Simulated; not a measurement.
SnO₂

```cif
data_structure
_symmetry_space_group_name_H-M 'P 1'
_symmetry_Int_Tables_number 1
_cell_length_a 6.6790
_cell_length_b 6.6790
_cell_length_c 3.1900
_cell_angle_alpha 90.000
_cell_angle_beta 90.000
_cell_angle_gamma 90.036
_cell_volume 142.30
loop_
_atom_site_label
_atom_site_type_symbol
_atom_site_fract_x
_atom_site_fract_y
_atom_site_fract_z
_atom_site_occupancy
Sn1 Sn 0.50000 0.00000 0.50000 1
Sn2 Sn 0.00000 0.50000 0.50000 1
Sn3 Sn 0.00000 0.00000 0.00000 1
Sn4 Sn 0.50000 0.50000 0.00000 1
O1 O 0.99950 0.30607 0.00000 1
O2 O 0.49950 0.80607 0.00000 1
O3 O 0.30607 0.49950 0.52351 1
O4 O 0.80607 0.99950 0.52351 1
O5 O 0.19393 0.00050 0.47649 1
O6 O 0.69393 0.50050 0.47649 1
O7 O 0.50050 0.19393 0.00000 1
O8 O 0.00050 0.69393 0.00000 1
```

Space group C2/m (the run itself found P-1); a cell that goes back to a database of computed crystals (as listed there, or changed since), not necessarily the ambient phase; not relaxed (largest force 1.0 eV/Å).

The calculation used DFT LDA, scalar-relativistic, plane waves, PAW.

### What will maps of the valence pseudo-density and electron localisation function show?

Sn–O (2.04 Å): ρ at the midpoint is about 0.69 e/Å³; the ELF peaks at about 0.80 in the valence shell of O, 0.6 Å from its nucleus, and is about 0.25 at the midpoint: no shared electron pair shows on this line.

### Metal or insulator at this level of theory?

It is gapped, with a Kohn–Sham gap of 1.2 eV on the k-point mesh (the band edges may lie off the mesh, which would make the gap smaller).

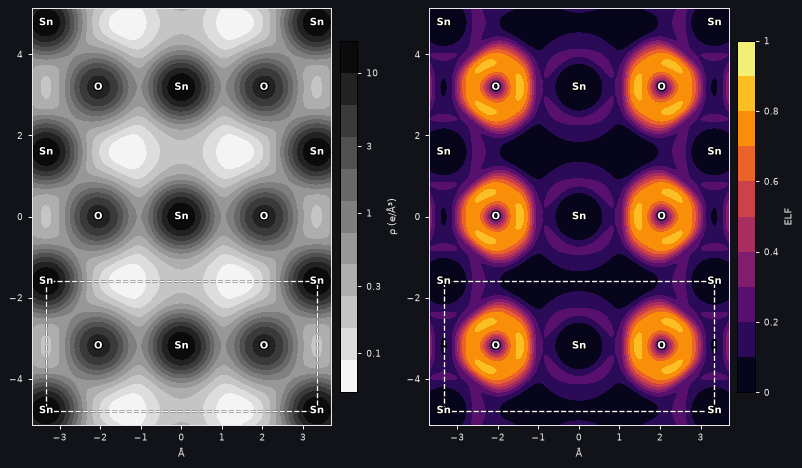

Computed valence pseudo-density and electron localisation function on the (100) plane of the conventional cell, in this order. 

Core electrons are frozen (PAW), and the valence fields are smoothed inside the atomic spheres.

Time and hardware: the LDA single point behind this (6 atoms in its input) took 7.8 s of wall time on 2 threads of virtual AMD Turin (Zen 5), with a peak memory of 0.55 GiB. Command: `dft run input.yaml --threads 2 --pin off --max-ram 5120MiB --backend cpu --events-out ev --progress --plain --runs-dir out`. The host was shared, and the program was a development build.
